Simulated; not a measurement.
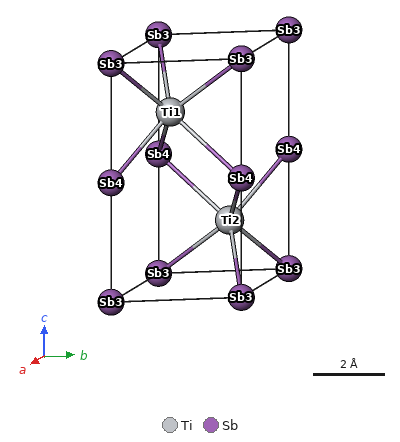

*The input geometry (ball-and-stick view of the cell of the calculation, seen slightly off an axis; atoms are numbered from 1 in the order of the input). An atom can appear more than once, as a periodic image.*

Near neighbours in the periodic cell (some may lie outside the picture): Ti has 6 Sb at 2.78 Å; Sb has 6 Ti at 2.78 Å.

Geometry relaxation of TiSb

- system: TiSb (P6₃/mmc, 4 atoms in the cell)
- method: DFT PBEsol, scalar-relativistic, plane waves, PAW, no spin polarisation

The structure was made by swapping elements on the sites of another compound; it need not be a known phase. It belongs to a series of runs on one base structure; here: Hf -> Ti, N -> Sb on all its sites, cell and atoms relaxed. Figures and captions count atoms from 1; the log counts them from 0 in places.

**Input file**
```yaml
crystal:
  lattice:
    - [3.7505049269, 0.0, 0.0]
    - [-1.8752524635, 3.2480325437, 0.0]
    - [0.0, 0.0, 6.9777773123]
  atoms:
    - { symbol: Ti, position: [0.6666666667, 0.3333333333, 0.75] }
    - { symbol: Ti, position: [0.3333333333, 0.6666666667, 0.25] }
    - { symbol: Sb, position: [0.0, 0.0, 0.0] }
    - { symbol: Sb, position: [0.0, 0.0, 0.5] }
basis:
  ecutwfc: 420
kpoints:
  mp_grid: { grid: [12, 12, 6] }
hamiltonian:
  xc: pbesol
scf:
  occupations: { method: gaussian, width: 0.1 }
output:
  forces: true
  stress: true
  eigenvalues: true
relax:
  adjacent_minimum: "off"
  f_tol: 0.01
  max_steps: 60
  cell: { stress_tol: 0.1 }
```

Run as:
```bash
dft run input.yaml --threads 1 --pin off --max-ram 2560MiB --backend cpu --events-out ev --progress --plain --runs-dir out
```

**Log**
```
Engine: dft, x86_64-unknown-linux-gnu
Pseudopotentials: kind: paw
Pseudopotential: Ti, paw, valence charge 12, recommended cutoff 420 eV (normal), Ti.paw
Pseudopotential: Sb, paw, valence charge 15, recommended cutoff 420 eV (normal), Sb.paw
Functional definition: PBEsol
  exchange = pbesol_x
  correlation = pbesol_c
Crystal: 4 atoms, lattice volume = 85.002 Å³
Basis set: ecut = 420 eV, 1655 PW (Γ), exchange–correlation on 54×54×96 points (8 copies of the dense FFT grid, shifted against one another)
Bands: 33, of which v1, the nominal top of the filled ones, is band 27 counted from 1 (26 counted from 0)
Symmetry: 24 space group operations
Space group: P63/mmc (ITA 194), of the structure as read, at distance tolerance 4.4e-5 Å
k-points: 76 of 864
Non-local potential: Ti, projectors of the file, l = 0: 3, l = 1: 2, l = 2: 3, l = 3: 1
Non-local potential: Sb, projectors of the file, l = 0: 2, l = 1: 2, l = 2: 2, l = 3: 2
PAW form: soft (Blöchl's): semilocal exchange-correlation on the pseudo side does not see the compensation charge
PAW frozen core: Ti, regenerated for the run's functional, and the local potential with it (the file was generated under x = pbe(κ = 0.804, μ = 0.2195149727645171), c = pbe(β = 0.06672455060314922))
PAW frozen core: Sb, regenerated for the run's functional, and the local potential with it (the file was generated under x = pbe(κ = 0.804, μ = 0.2195149727645171), c = pbe(β = 0.06672455060314922))
PAW one-centre angular grid: Ti, 590 points (default); XC on 64 Gauss nodes
PAW one-centre angular grid: Sb, 590 points (default); XC on 64 Gauss nodes
Initial density: superposition of atomic densities (neutral atoms: chi_scale 0, normalization atom), corrected by the library's trained network
Initial wavefunctions: pseudopotential atomic-orbital guess
Functional: x = pbesol(κ = 0.804, μ = 0.12345679012345678), c = pbesol(β = 0.046)
SCF iter   1: F=—  HF=-17764.876147 eV  |F-HF|=—  |Δ(HF+E_count)|=         —  Δρ=7.65e-3  dr2=5.38e-2  ethr=1.77e-3  ⟨swp⟩=6.0  Hψ=11010  notcnv=0
preconditioner: auto → Kerker (q_TF=auto, 2.530 Å⁻¹)  [metal: Δε(μ)=0.010 eV  Ē_g=5.258 eV  σ=0.100 eV  W_gap=0.05  n_scr=22 (ndim 8)  ℏωp=17.1 eV  f_vac=0.000  D(μ)=4.76/eV (n_scr^D=36)]
SCF iter   2: F=—  HF=-17764.867616 eV  |F-HF|=—  |Δ(HF+E_count)|=   8.53e-3  Δρ=2.62e-3  dr2=5.53e-3  ethr=9.96e-5  ⟨swp⟩=2.0  Hψ=3532  notcnv=0  defer=54
SCF iter   3: F=—  HF=-17764.867020 eV  |F-HF|=—  |Δ(HF+E_count)|=   5.96e-4  Δρ=6.26e-4  dr2=1.95e-4  ethr=1.02e-5  ⟨swp⟩=2.0  Hψ=2891  notcnv=0  defer=54
SCF iter   4: F=—  HF=-17764.867064 eV  |F-HF|=—  |Δ(HF+E_count)|=   4.48e-5  Δρ=1.24e-4  dr2=1.23e-5  ethr=3.61e-7  ⟨swp⟩=2.0  Hψ=3146  notcnv=0  defer=54
SCF iter   5: F=—  HF=-17764.867036 eV  |F-HF|=—  |Δ(HF+E_count)|=   2.86e-5  Δρ=3.18e-5  dr2=1.33e-6  ethr=2.28e-8  ⟨swp⟩=2.1  Hψ=2940  notcnv=0  defer=54
SCF iter   6: F=—  HF=-17764.867035 eV  |F-HF|=—  |Δ(HF+E_count)|=   2.98e-7  Δρ=1.09e-5  dr2=1.29e-7  ethr=2.47e-9  ⟨swp⟩=2.0  Hψ=3883  notcnv=0  defer=54
SCF iter   7: F=-17764.867035 eV  HF=-17764.867035 eV  |F-HF|=2.35e-9  |Δ(HF+E_count)|=   1.77e-8  Δρ=2.74e-6  dr2=8.25e-9  ethr=1.85e-10  ⟨swp⟩=7.5  Hψ=8790  notcnv=0
SCF 1 converged in 7 iterations: F = -17764.867035 eV  dr2 = 8.25e-9
  greatest PAW one-centre occupation: 0.999 electrons in one spin orbital (limit 2), on the Ti atom at site 1 (counted from 0), in its partial waves of l = 0
relax step   1: F+E_penalty+E_count = -17764.86703540 eV  Δ(F+E_penalty+E_count) = +0.000e0 eV  max|allowed force component| = 4.510e-17 eV/Å  Δτ_max = 0.0000 Å  P = +0.131 GPa  Ω = 85.002 Å³  (7 SCF iters, dr2 threshold 1.00e-7 eV, accepted)
Crystal: 4 atoms, lattice volume = 85.342 Å³
Initial density: handed on by an earlier stage of this run
Initial wavefunctions: those handed on with the density
iter 1 solved again at ethr=3.56e-7 eV; its pass at ethr=3.10e-3 eV (dr2=1.92e-4 eV) is discarded
SCF iter   1: F=—  HF=-17764.867296 eV  |F-HF|=—  |Δ(HF+E_count)|=         —  Δρ=3.65e-4  dr2=1.68e-4  ethr=3.56e-7  ⟨swp⟩=2.9  Hψ=12946  notcnv=0
preconditioner: auto → Kerker (q_TF=auto, 2.528 Å⁻¹)  [metal: Δε(μ)=0.003 eV  Ē_g=5.176 eV  σ=0.100 eV  W_gap=0.02  n_scr=22 (ndim 8)  ℏωp=17.1 eV  f_vac=0.000  D(μ)=4.76/eV (n_scr^D=36)]
SCF iter   2: F=—  HF=-17764.867269 eV  |F-HF|=—  |Δ(HF+E_count)|=   2.62e-5  Δρ=2.10e-4  dr2=5.83e-5  ethr=3.11e-7  ⟨swp⟩=1.7  Hψ=2626  notcnv=0
SCF iter   3: F=—  HF=-17764.867220 eV  |F-HF|=—  |Δ(HF+E_count)|=   4.98e-5  Δρ=3.96e-5  dr2=2.75e-6  ethr=1.08e-7  ⟨swp⟩=2.0  Hψ=3162  notcnv=0
SCF iter   4: F=—  HF=-17764.867219 eV  |F-HF|=—  |Δ(HF+E_count)|=   8.36e-7  Δρ=1.46e-5  dr2=1.94e-7  ethr=5.09e-9  ⟨swp⟩=2.0  Hψ=3197  notcnv=0
iter 5 did not close the SCF: its close was put off for the readings that it lacked (scf_convergence_deferred on its scf_iter line)
SCF iter   5: F=-17764.867219 eV  HF=-17764.867219 eV  |F-HF|=7.85e-9  |Δ(HF+E_count)|=   1.82e-8  Δρ=5.03e-6  dr2=1.90e-8  ethr=3.60e-10  ⟨swp⟩=2.2  Hψ=3441  notcnv=0
SCF iter   6: F=-17764.867219 eV  HF=-17764.867219 eV  |F-HF|=3.86e-10  |Δ(HF+E_count)|=   3.41e-9  Δρ=9.14e-7  dr2=8.57e-10  ethr=3.52e-11  ⟨swp⟩=2.1  Hψ=8814  notcnv=0
SCF 2 converged in 6 iterations: F = -17764.867219 eV  dr2 = 8.57e-10
relax step   2: F+E_penalty+E_count = -17764.86721869 eV  Δ(F+E_penalty+E_count) = -1.833e-4 eV  max|allowed force component| = 3.238e-17 eV/Å  Δτ_max = 0.0000 Å  P = -0.188 GPa  Ω = 85.342 Å³  energy of the carried Pulay correction = -7.187e-5 eV  (6 SCF iters, dr2 threshold 1.08e-7 eV, accepted)
Crystal: 4 atoms, lattice volume = 85.194 Å³
iter 1 solved again at ethr=6.91e-8 eV; its pass at ethr=3.10e-3 eV (dr2=3.73e-5 eV) is discarded
SCF iter   1: F=—  HF=-17764.867401 eV  |F-HF|=—  |Δ(HF+E_count)|=         —  Δρ=1.59e-4  dr2=3.51e-5  ethr=6.91e-8  ⟨swp⟩=2.6  Hψ=12233  notcnv=0
preconditioner: auto → Kerker (q_TF=auto, 2.529 Å⁻¹)  [metal: Δε(μ)=0.008 eV  Ē_g=5.180 eV  σ=0.100 eV  W_gap=0.05  n_scr=22 (ndim 8)  ℏωp=17.1 eV  f_vac=0.000  D(μ)=4.72/eV (n_scr^D=36)]
SCF iter   2: F=—  HF=-17764.867363 eV  |F-HF|=—  |Δ(HF+E_count)|=   3.84e-5  Δρ=6.57e-5  dr2=5.80e-6  ethr=6.51e-8  ⟨swp⟩=2.0  Hψ=2850  notcnv=0
SCF iter   3: F=—  HF=-17764.867362 eV  |F-HF|=—  |Δ(HF+E_count)|=   1.16e-6  Δρ=1.99e-5  dr2=4.51e-7  ethr=1.07e-8  ⟨swp⟩=2.0  Hψ=2929  notcnv=0
iter 4 did not close the SCF: its close was put off for the readings that it lacked (scf_convergence_deferred on its scf_iter line)
SCF iter   4: F=-17764.867361 eV  HF=-17764.867361 eV  |F-HF|=1.29e-8  |Δ(HF+E_count)|=   9.24e-8  Δρ=5.16e-6  dr2=2.68e-8  ethr=8.35e-10  ⟨swp⟩=2.0  Hψ=3148  notcnv=0
iter 5 did not close the SCF: its close was put off for the readings that it lacked (scf_convergence_deferred on its scf_iter line)
SCF iter   5: F=-17764.867361 eV  HF=-17764.867361 eV  |F-HF|=9.24e-10  |Δ(HF+E_count)|=   2.90e-9  Δρ=1.35e-6  dr2=2.22e-9  ethr=4.96e-11  ⟨swp⟩=2.0  Hψ=3081  notcnv=0
SCF iter   6: F=-17764.867361 eV  HF=-17764.867361 eV  |F-HF|=9.82e-11  |Δ(HF+E_count)|=  3.89e-10  Δρ=4.20e-7  dr2=2.06e-10  ethr=4.12e-12  ⟨swp⟩=2.0  Hψ=7347  notcnv=0
SCF 3 converged in 6 iterations: F = -17764.867361 eV  dr2 = 2.06e-10
relax step   3: F+E_penalty+E_count = -17764.86736149 eV  Δ(F+E_penalty+E_count) = -1.428e-4 eV  max|allowed force component| = 3.874e-17 eV/Å  Δτ_max = 0.0000 Å  P = -0.014 GPa  Ω = 85.194 Å³  energy of the carried Pulay correction = -4.266e-5 eV  (6 SCF iters, dr2 threshold 1.49e-7 eV, accepted)
Initial wavefunctions: pseudopotential atomic-orbital guess (no wavefunctions were taken with the density)
iter 1 solved again at ethr=1.09e-8 eV; its pass at ethr=3.10e-3 eV (dr2=5.90e-6 eV) is discarded
SCF iter   1: F=—  HF=-17764.867436 eV  |F-HF|=—  |Δ(HF+E_count)|=         —  Δρ=5.11e-5  dr2=4.79e-8  ethr=1.09e-8  ⟨swp⟩=4.0  Hψ=18178  notcnv=0
preconditioner: auto → Kerker (q_TF=auto, 2.529 Å⁻¹)  [metal: Δε(μ)=0.008 eV  Ē_g=5.182 eV  σ=0.100 eV  W_gap=0.04  n_scr=22 (ndim 8)  ℏωp=17.1 eV  f_vac=0.000  D(μ)=4.71/eV (n_scr^D=36)]
SCF iter   2: F=—  HF=-17764.867404 eV  |F-HF|=—  |Δ(HF+E_count)|=   3.21e-5  Δρ=2.59e-5  dr2=1.24e-8  ethr=8.87e-11  ⟨swp⟩=1.8  Hψ=2995  notcnv=0
iter 3 did not close the SCF: its close was put off for the readings that it lacked (scf_convergence_deferred on its scf_iter line)
SCF iter   3: F=-17764.867404 eV  HF=-17764.867404 eV  |F-HF|=1.46e-11  |Δ(HF+E_count)|=   2.16e-7  Δρ=2.62e-7  dr2=2.87e-11  ethr=2.30e-11  ⟨swp⟩=1.0  Hψ=2508  notcnv=0
iter 4 did not close the SCF: its close was put off for the readings that it lacked (scf_convergence_deferred on its scf_iter line)
SCF iter   4: F=-17764.867404 eV  HF=-17764.867404 eV  |F-HF|=3.64e-12  |Δ(HF+E_count)|=  7.28e-12  Δρ=1.07e-7  dr2=7.78e-12  ethr=1.00e-12  ⟨swp⟩=1.1  Hψ=2516  notcnv=0
iter 5 did not close the SCF: its close was put off for the readings that it lacked (scf_convergence_deferred on its scf_iter line)
SCF iter   5: F=-17764.867404 eV  HF=-17764.867404 eV  |F-HF|=0.00e0  |Δ(HF+E_count)|=  7.28e-12  Δρ=2.86e-8  dr2=1.08e-12  ethr=1.00e-12  ⟨swp⟩=1.0  Hψ=2508  notcnv=0
iter 6 did not close the SCF: its close was put off for the readings that it lacked (scf_convergence_deferred on its scf_iter line)
SCF iter   6: F=-17764.867404 eV  HF=-17764.867404 eV  |F-HF|=0.00e0  |Δ(HF+E_count)|=  1.46e-11  Δρ=1.47e-8  dr2=1.05e-13  ethr=1.00e-12  ⟨swp⟩=1.0  Hψ=2508  notcnv=0
SCF iter   7: F=-17764.867404 eV  HF=-17764.867404 eV  |F-HF|=0.00e0  |Δ(HF+E_count)|=  7.28e-12  Δρ=5.62e-9  dr2=1.38e-14  ethr=1.00e-12  ⟨swp⟩=2.0  Hψ=5935  notcnv=0
SCF 4 converged in 7 iterations: F = -17764.867404 eV  dr2 = 1.38e-14
relax step   4: F+E_penalty+E_count = -17764.86740407 eV  Δ(F+E_penalty+E_count) = -4.258e-5 eV  max|allowed force component| = 3.123e-17 eV/Å  Δτ_max = 0.0000 Å  P = -0.014 GPa  Ω = 85.194 Å³  stress off target by 2.26e-2 GPa  SCF on the basis re-selected at this cell (its energy is not comparable with the rows above)  (7 SCF iters)
```

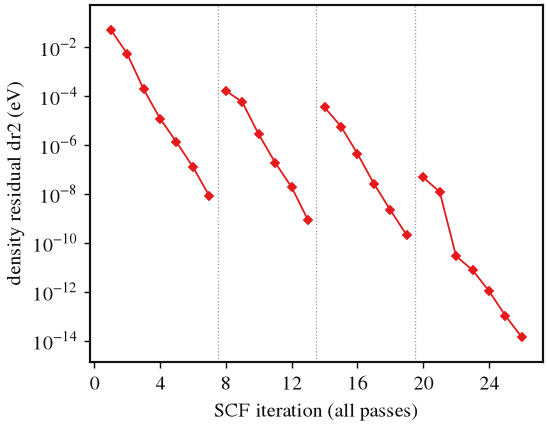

*Convergence of the self-consistent field: density residual dr2 against the SCF iteration. The dotted lines part the SCF passes of the relaxation: geometry steps, rejected trials and re-solves on a re-selected basis.*

The passes take 7, 6, 6 and 7 iterations.

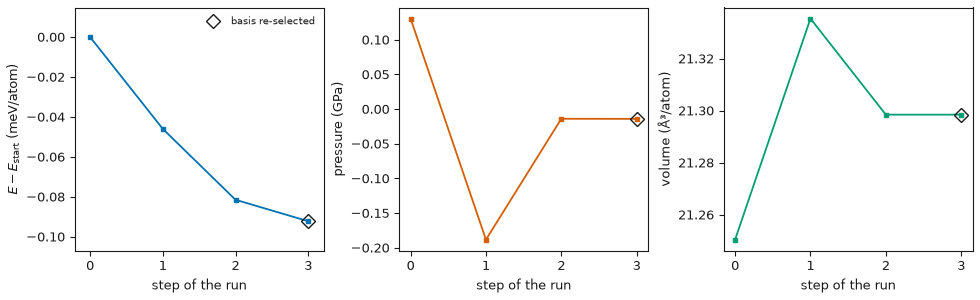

*Progress of the relaxation, step by step (the first geometry is step 0 here and step 1 in the log).*

Over 2 geometry steps the energy falls by 0.1 meV per atom. All forces vanish by symmetry, so only the cell relaxes. Pressure: 0.13 GPa at the start and −0.01 GPa at the end. The atoms keep their places relative to the cell (all moves are under 0.005 Å). A last SCF at the same geometry on a re-selected plane-wave basis shifts the energy by next to nothing (0.0 meV per atom).

```
basis re-selected at this cell: Δ(F+E_penalty+E_count) = -4.258e-5 eV, ΔP = -0.000 GPa vs the last step (what re-selecting the basis moved, of the pressure what is left beyond the Pulay correction that the steps carried, after the strain that the cell walked since its last selection, with what the two solves' SCF thresholds leave and, on support functions, any second-order correction that the steps lacked; it is no measure of the basis error at this ecutwfc). This SCF's stress stands 2.26e-2 GPa from its target on what of the cell is left free (relax.cell.stress_tol is 1.00e-1 GPa) and its largest allowed force component is 3.12e-17 eV/Å (relax.f_tol is 1.00e-2 eV/Å): within both
SCF converged after 7 iterations
Free energy (F): -17764.867404 eV
Harris-Foulkes:  -17764.867404 eV  (|F-HF|=0.00e0)
Internal energy: -17764.843858 eV  (E = F + TS)
E sigma→0 (E₀):  -17764.855631 eV
Entropy (-TS):   -0.023546 eV (-5.887 meV/atom)
Fermi energy:    12.855791 eV
--- Per-component energies (eV) ---
  E_band       = -582.614476
  E_kinetic    = 965.259533
  E_local      = -4602.901151  (includes V_loc(G=0)·N_el)
  E_nonlocal   = 753.686699
  E_hartree    = 2039.256851
  E_xc         = -470.257629
  E_vxc        = -438.951841  (∫ρ·V_xc dr)
  E_paw        = -11049.644089  (= ΣΔE_a)
  E_vpaw       = -1338.221634  (= ΣTr[D̂ρ^β])
  E_aug_tail   = 0.000213  (compensation charges beyond the density's cutoff)
  E_ewald      = -5401.186768
  E_core_change = 0.942483  (= ΣΔE_core)
  E_smearing   = -0.023546  (= −TS)
  E_closure    = 0.000000  (closes the sum)
  Σ components = -17764.867404   (vs F -17764.867404, Δ=0.00e0)
--- Forces (eV/Å), atoms counted from 1 ---
  atom   1  Ti     0.00000000    -0.00000000     0.00000000
  atom   2  Ti    -0.00000000     0.00000000    -0.00000000
  atom   3  Sb     0.00000000    -0.00000000     0.00000000
  atom   4  Sb     0.00000000    -0.00000000    -0.00000000
  max |Σ_I F_I| component: 4.63e-18 eV/Å
--- Stress (GPa, compression-positive) ---
       -0.009828       0.000000      -0.000000
        0.000000      -0.009828      -0.000000
       -0.000000      -0.000000      -0.022606
  P = ⅓ Tr σ = -0.0141 GPa (-0.141 kbar)
--- Band table (eV; the first three rows and the last of 76) ---
  k-point 0: bands = ["-44.2606", "-44.2590", "-20.6947", "-20.6650", "-20.6365", "-20.6365", "-20.6232", "-20.6232", "-15.7757", "-15.7694", "-15.7694", "-15.7622", "-15.7622", "-15.7236", "-15.7236", "-15.7188", "-15.7188", "-15.7158", "1.0973", "3.0131", "6.7288", "11.3427", "11.3427", "12.0945", "12.4167", "12.4167", "12.8062", "12.8062", "13.0403", "13.0403", "13.6328", "13.6555", "16.8552"]
  k-point 1: bands = ["-44.2605", "-44.2591", "-20.6927", "-20.6670", "-20.6356", "-20.6356", "-20.6241", "-20.6241", "-15.7717", "-15.7688", "-15.7688", "-15.7624", "-15.7624", "-15.7235", "-15.7235", "-15.7198", "-15.7193", "-15.7193", "1.1814", "2.7902", "7.1009", "11.3749", "11.3749", "11.5841", "12.2005", "12.2005", "13.0037", "13.0037", "13.0876", "13.0876", "13.6727", "13.6974", "16.7364"]
  k-point 2: bands = ["-44.2602", "-44.2594", "-20.6873", "-20.6725", "-20.6332", "-20.6332", "-20.6266", "-20.6266", "-15.7671", "-15.7671", "-15.7634", "-15.7634", "-15.7607", "-15.7308", "-15.7230", "-15.7230", "-15.7205", "-15.7205", "1.4286", "2.3118", "8.0175", "10.4695", "11.4752", "11.4752", "11.8992", "11.8992", "13.1974", "13.1974", "13.2205", "13.2205", "13.7135", "13.7535", "16.5499"]
  k-point 75: bands = ["-44.2565", "-44.2565", "-20.6783", "-20.6783", "-20.6587", "-20.6587", "-20.6586", "-20.6586", "-15.7750", "-15.7750", "-15.7509", "-15.7509", "-15.7303", "-15.7303", "-15.7129", "-15.7129", "-15.7119", "-15.7119", "3.7424", "3.7424", "8.5086", "8.5086", "9.2513", "9.2513", "10.2009", "10.2009", "13.3775", "13.3775", "13.6354", "13.6354", "13.9875", "13.9875", "14.6181"]
--- Relaxed structure (3 steps of the walk, 3 accepted, 1 SCFs on fresh bases) ---
  F+E_penalty+E_count = -17764.86740407 eV   max|allowed force component| = 3.123e-17 eV/Å   (the final SCF, on the basis selected at the relaxed cell)
  cell:  # Å, volume = 85.1938 Å³
    - [3.761872648616621, 2.8954921796898343e-11, -5.2459526867992855e-20]
    - [-1.8809363243333863, 3.257877279489368, 2.6229763434345307e-20]
    - [-9.760043074968771e-20, -1.7319799163746146e-33, 6.951353139330612]
  atoms:
    - { symbol: Ti, position: [0.6666666666666665, 0.3333333333333333, 0.7499999999999999] }
    - { symbol: Ti, position: [0.3333333333333333, 0.6666666666666666, 0.25] }
    - { symbol: Sb, position: [-5.535284755700817e-35, -8.369281504535462e-35, -1.6531794265969584e-35] }
    - { symbol: Sb, position: [-4.965288137873342e-35, -7.257495031605821e-35, 0.5] }
```

**Trajectory as extended XYZ (Å, eV, eV/Å), 4 frames, from step=1 to step=4**
```
4
Lattice="3.7505 0.0000 0.0000 -1.8753 3.2480 0.0000 0.0000 0.0000 6.9778" Properties=species:S:1:pos:R:3:forces:R:3 step=1 energy=-17764.86703 pressure_GPa=0.13
Ti    1.8753    1.0827    5.2333    0.0000   0.0000   0.0000
Ti    0.0000    2.1654    1.7444    0.0000   0.0000   0.0000
Sb    0.0000    0.0000    0.0000    0.0000   0.0000   0.0000
Sb    0.0000    0.0000    3.4889    0.0000   0.0000   0.0000
4
Lattice="3.7626 0.0000 0.0000 -1.8813 3.2585 0.0000 0.0000 0.0000 6.9608" Properties=species:S:1:pos:R:3:forces:R:3 step=2 energy=-17764.86722 pressure_GPa=-0.19
Ti    1.8813    1.0862    5.2206    0.0000   0.0000   0.0000
Ti    0.0000    2.1723    1.7402    0.0000   0.0000   0.0000
Sb    0.0000    0.0000    0.0000    0.0000   0.0000   0.0000
Sb    0.0000    0.0000    3.4804    0.0000   0.0000   0.0000
4
Lattice="3.7619 0.0000 0.0000 -1.8809 3.2579 0.0000 0.0000 0.0000 6.9514" Properties=species:S:1:pos:R:3:forces:R:3 step=3 energy=-17764.86736 pressure_GPa=-0.01
Ti    1.8809    1.0860    5.2135    0.0000   0.0000   0.0000
Ti    0.0000    2.1719    1.7378    0.0000   0.0000   0.0000
Sb    0.0000    0.0000    0.0000    0.0000   0.0000   0.0000
Sb    0.0000    0.0000    3.4757    0.0000   0.0000   0.0000
4
Lattice="3.7619 0.0000 0.0000 -1.8809 3.2579 0.0000 0.0000 0.0000 6.9514" Properties=species:S:1:pos:R:3:forces:R:3 step=4 energy=-17764.86740 pressure_GPa=-0.01
Ti    1.8809    1.0860    5.2135    0.0000   0.0000   0.0000
Ti    0.0000    2.1719    1.7378    0.0000   0.0000   0.0000
Sb    0.0000    0.0000    0.0000    0.0000   0.0000   0.0000
Sb    0.0000    0.0000    3.4757    0.0000   0.0000   0.0000
```

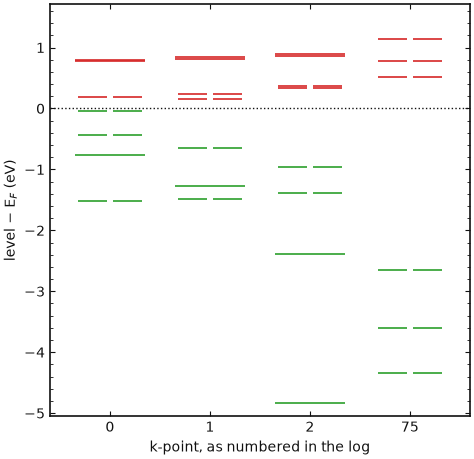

*Kohn–Sham levels near the Fermi level (dotted) at the few k-points that the log prints; levels within 0.02 eV of each other stand side by side.*

The system is metallic on the full mesh.

**Results in brief**

- outcome: converged
- space group (tolerance 0.01 Å): P6₃/mmc (194)
- electrons treated: 54
- free energy: −17764.8674 eV
- Fermi energy: 12.856 eV
- gap on the k-point mesh: none (metallic)
- pressure: −0.01 GPa
- final volume: 85.19 Å³
- largest force (length of the vector) at the end: under 0.001 eV/Å
- final cell: a = 3.762 Å, b = 3.762 Å, c = 6.951 Å, α = 90.00°, β = 90.00°, γ = 120.00°
- hardware: 1 thread of Intel Xeon @ 2.50GHz (Skylake/Cascade Lake), 64 GiB of memory available, shared host
- wall time: 49 s
- peak memory: 0.55 GiB
